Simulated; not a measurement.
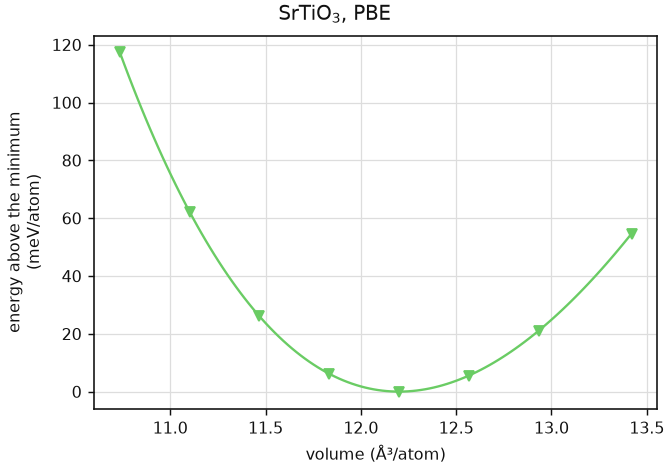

The plot gives the computed energy above the minimum against volume for SrTiO₃, space group Pm-3m (No. 221).

Structure:
```
Sr Ti O
1.0
     3.93649    0.00000    0.00000
     0.00000    3.93649    0.00000
     0.00000    0.00000    3.93649
Sr Ti O
1 1 3
Direct
  0.00000 0.00000 0.00000
  0.50000 0.50000 0.50000
  0.00000 0.50000 0.50000
  0.50000 0.00000 0.50000
  0.50000 0.50000 0.00000
```

How it was computed, with an electronic-structure code: third-order Birch-Murnaghan fit to density functional energies at scaled volumes of the given relaxed cell, shape and atoms relaxed at each volume (as far as symmetry leaves them free); energies count from the fitted minimum; plane waves with PAW datasets, Γ-centred k mesh. Level: PBE, no spin polarisation.

```csv
setting,value
wave cutoff,420 eV
k mesh,8×8×8
occupations,Gaussian
smearing width,0.02 eV
```

From this curve and the settings, what does the calculation give for the pressure and gap on the k mesh at the same points?

The pressure falls from 28.79 GPa at volume 10.736 Å³/atom to −13.17 GPa at 13.420 Å³/atom, and changes sign near 12.20 Å³/atom. The gap on the k mesh stays open and runs from 2.076 eV at volume 10.736 Å³/atom to 1.651 eV at 13.420 Å³/atom.

```
volume (Å³/atom)  pressure (GPa)  gap on the k mesh (eV)
          10.736           28.79                   2.076
          11.102           19.75                   2.018
          11.468           12.07                   1.959
          11.834            5.55                   1.899
          12.200            0.00                   1.842
          12.566           -4.72                   1.783
          12.932           -8.74                   1.727
          13.420          -13.17                   1.651
```

Wall time of the runs with 5 atoms in the input, where recorded: PBE single point (7 runs), 2.9 to 7 s each; PBE cell relaxation, 11 s. They ran on one thread of Intel Xeon at 2.7 GHz. Launch command: `dft run input.yaml --threads 1 --pin off --max-ram 2560MiB --backend cpu --events-out ev --progress --plain --runs-dir out`. This isn't a like-for-like benchmark. The hosts were shared, and the program was a development build.
